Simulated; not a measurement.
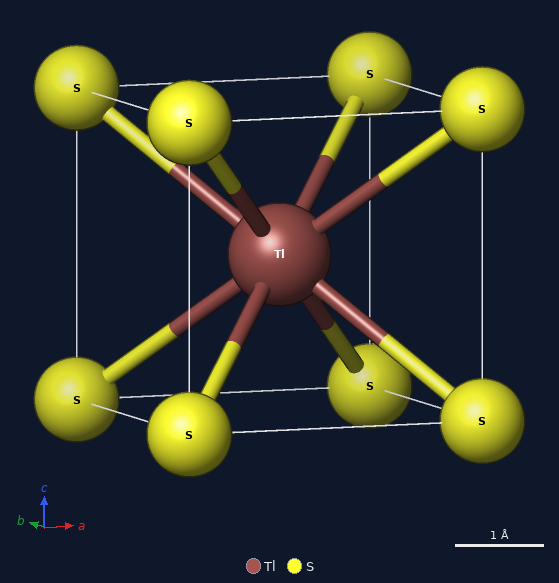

The starting point is a symmetric starting cell of TlS. Style: ball-and-stick. Shown: the cell of the calculation, slightly off an axis.

Level of theory: DFT PBE, scalar-relativistic, plane waves, PAW. Settings: plane-wave cutoff 420 eV; k-point mesh 12 × 12 × 12; occupations gaussian; smearing width 0.1 eV; no spin polarisation.

Now this is done to it. All lengths are scaled by −1.6 % (volume −4.8 %), the atoms keeping their fractional coordinates. No relaxation follows. The starting cell wasn't computed here and needn't be at equilibrium, so the pressure needn't be due to the change alone.

The input:
```yaml
crystal:
  lattice:
    - [3.5373497566, 0.0, 0.0]
    - [0.0, 3.5373497566, 0.0]
    - [0.0, 0.0, 3.5373497566]
  atoms:
    - { symbol: Tl, position: [0.5, 0.5, 0.5] }
    - { symbol: S, position: [0.0, 0.0, 0.0] }
basis:
  ecutwfc: 420
kpoints:
  mp_grid: { grid: [12, 12, 12] }
hamiltonian:
  xc: pbe
scf:
  occupations: { method: gaussian, width: 0.1 }
output:
  forces: true
  stress: true
  eigenvalues: true
```

Command:
```bash
dft run input.yaml --threads 1 --pin off --max-ram 1331MiB --backend cpu --events-out ev --progress --plain --runs-dir out
```

Q: What is the effect?

A: The pressure is 2.9 GPa (not all of it need come from the change, since the unchanged cell can be under pressure at this level too). All forces vanish by symmetry. Near-neighbour distances before and after: S–Tl 3.114 → 3.063 Å. The space group stays Pm-3m (No. 221).

Drawn alike, the variant:

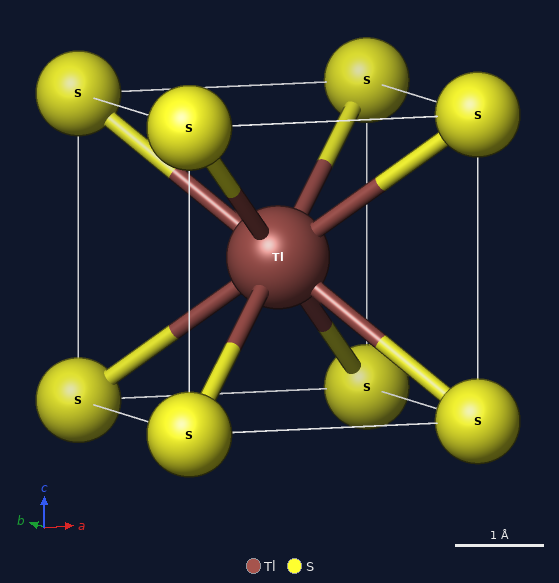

Timing: the PBE single point behind this (2 atoms in its input) needed 4.9 s (wall time) on one thread (processor not recorded). The program was a development build.
